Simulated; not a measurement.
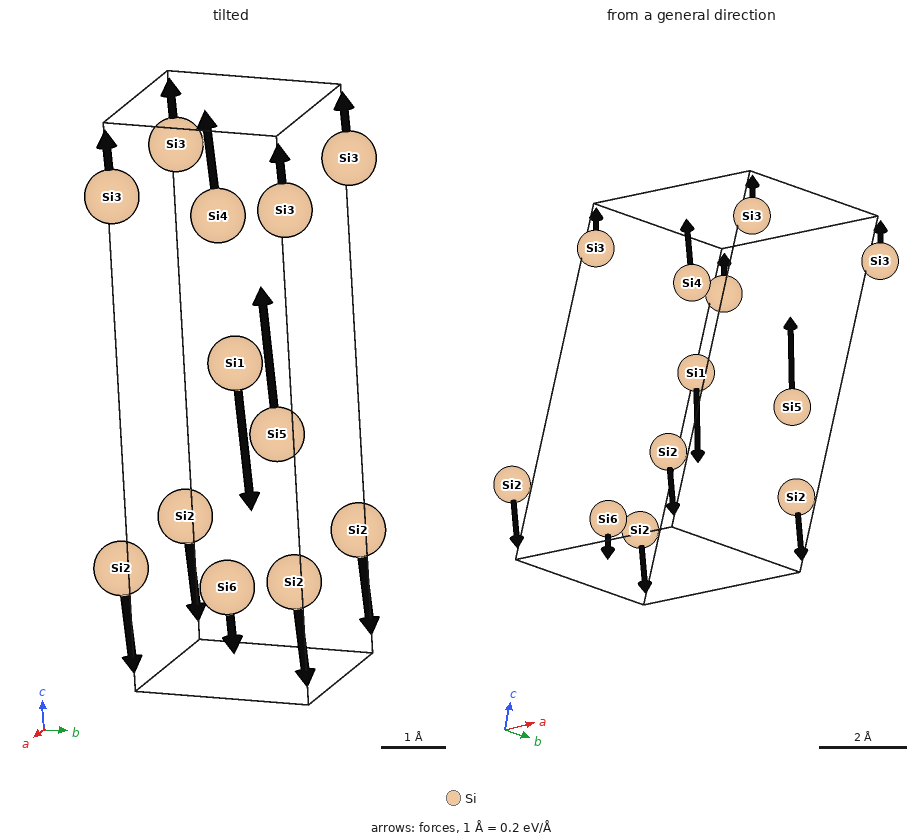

The figure gives a spheres-only picture of the atoms, viewed slightly off an axis and from a general direction. The simulation cell is outlined; an atom on or near a face, edge or corner is repeated at each equivalent position. The arrows are the computed forces on the atoms.

System: Si. Theory: DFT PBE, scalar-relativistic, plane waves, PAW. Numerical settings: wavefunction cutoff 420 eV, an 8×8×3 k-point mesh, Gaussian smearing of 0.05 eV, no spin polarisation.

**Is this an equilibrium geometry?**

No. The atoms still feel forces of up to about 0.4 eV/Å, far above a usual threshold of 0.01 to 0.03 eV/Å.

**Which atom carries the strongest force?**

Si1 and Si5, about 0.4 eV/Å.

The structure comes from a measured structure from the Crystallography Open Database. The cell was then strained or its atoms displaced on purpose. The program was used for an electronic-structure calculation on it.

Time and hardware: a run of the PBE single point behind this (6 atoms in its input) took 4.1 s on 2 threads of Arm Neoverse V2, with a peak memory of 0.41 GiB. The host was shared, so the time is rough. The program was a development build.
